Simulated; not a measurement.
```cif
data_structure
_symmetry_space_group_name_H-M 'P 1'
_symmetry_Int_Tables_number 1
_cell_length_a 4.9482
_cell_length_b 4.9482
_cell_length_c 5.4415
_cell_angle_alpha 90.000
_cell_angle_beta 90.000
_cell_angle_gamma 120.000
_cell_volume 115.38
loop_
_atom_site_label
_atom_site_type_symbol
_atom_site_fract_x
_atom_site_fract_y
_atom_site_fract_z
_atom_site_occupancy
Si1 Si 0.47039 0.00000 0.33333 1
Si2 Si 0.00000 0.47039 0.66667 1
Si3 Si 0.52961 0.52961 0.00000 1
O1 O 0.85434 0.58746 0.88109 1
O2 O 0.73313 0.14566 0.54776 1
O3 O 0.41254 0.26687 0.21442 1
O4 O 0.14566 0.73313 0.45224 1
O5 O 0.58746 0.85434 0.11891 1
O6 O 0.26687 0.41254 0.78558 1
```

Space group P3₁21; a structure from a database of computed crystals, not necessarily the ambient phase.

Method: Kohn-Sham DFT of a periodic cell, PBEsol, built-in PAW.

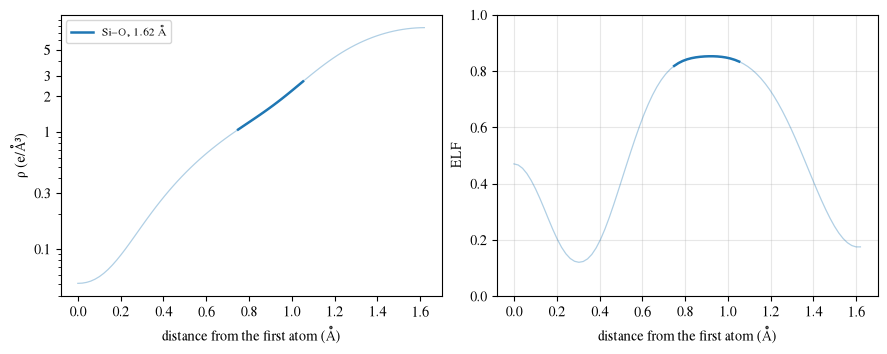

SiO₂. Valence electron density and electron localisation function along straight lines between neighbouring atoms. Thin, pale parts lie inside the atomic spheres.

Core electrons are frozen (PAW), and the valence fields are smoothed inside the atomic spheres.

### What can be read from the curves?

Si–O (1.62 Å): the density is about 1.2 e/Å³ at the midpoint; the ELF peaks at about 0.85 between the atoms (a polar covalent bond).

Run time: the PBEsol cell relaxation behind this (9 atoms in its input) needed 19 s of wall time on 4 threads of Arm Neoverse V2, with a peak memory of 0.42 GiB. Command: `dft run input.yaml --threads 4 --pin off --max-ram 11264MiB --backend cpu --events-out ev --progress --plain --runs-dir out`. The host was shared with other jobs. The program was a development build.
